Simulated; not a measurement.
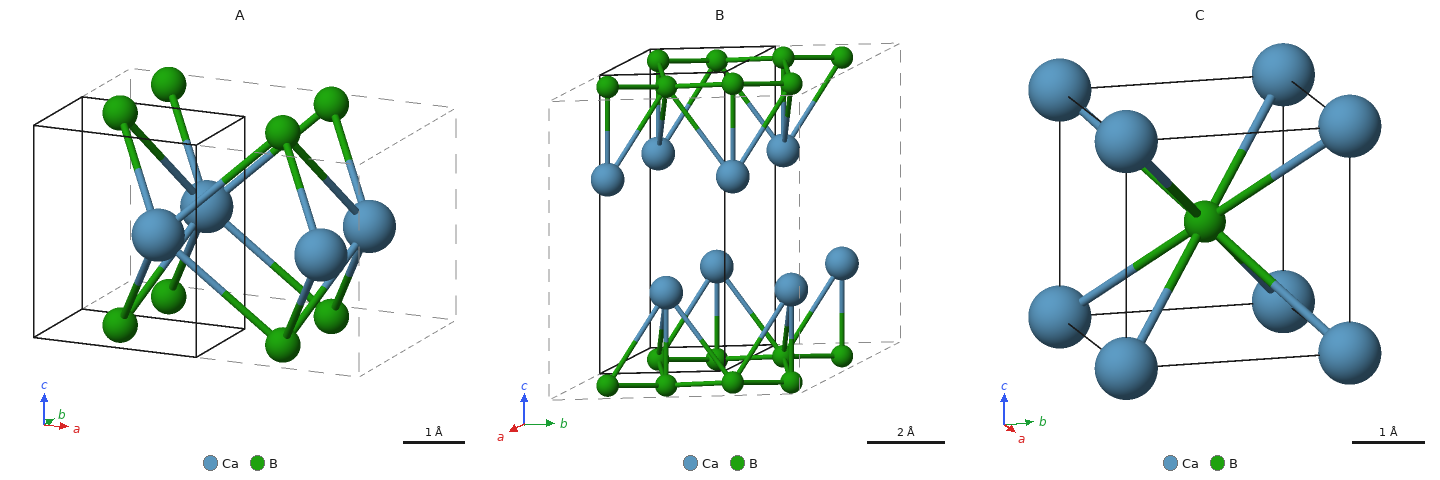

Three structures of CaB, each relaxed to rest (conventional cells in solid outline, small ones repeated, each panel with its own scale). Method: DFT PBE, scalar-relativistic, plane waves, PAW, without spin polarisation.

**Give the type and space group of each panel.**

A: tungsten carbide (WC) type, P-6m2; B: 4 atoms a cell on a primitive hexagonal lattice, P-3m1; C: caesium chloride (CsCl, B2) type, Pm-3m.

**Which of these is lowest in energy, and how far above it do the others lie?**

B, then C (+243 meV/atom) and A (+533 meV/atom), energies at zero smearing.

**Collect the results in a table.**

| panel | structure | E − E(lowest) (meV/atom) | volume (Å³/atom) | gap (eV) |
| --- | --- | --- | --- | --- |
| B | P-3m1 | 0 | 18.9 | metal |
| C | Pm-3m | 243 | 17.4 | metal |
| A | P-6m2 | 533 | 20.9 | metal |

Some of these may be structure types tried for this composition rather than known phases, and the most stable form need not be among them. Gaps are taken on the k-mesh, the band path or extra points of each run.

Time and hardware: 3 timed runs behind this (PBE cell relaxation; inputs of 2 to 4 atoms) took 8.8 to 74 s of wall time each, on one thread of Arm Neoverse V2 (where recorded). Some hosts were shared with other jobs. The program was a development build.
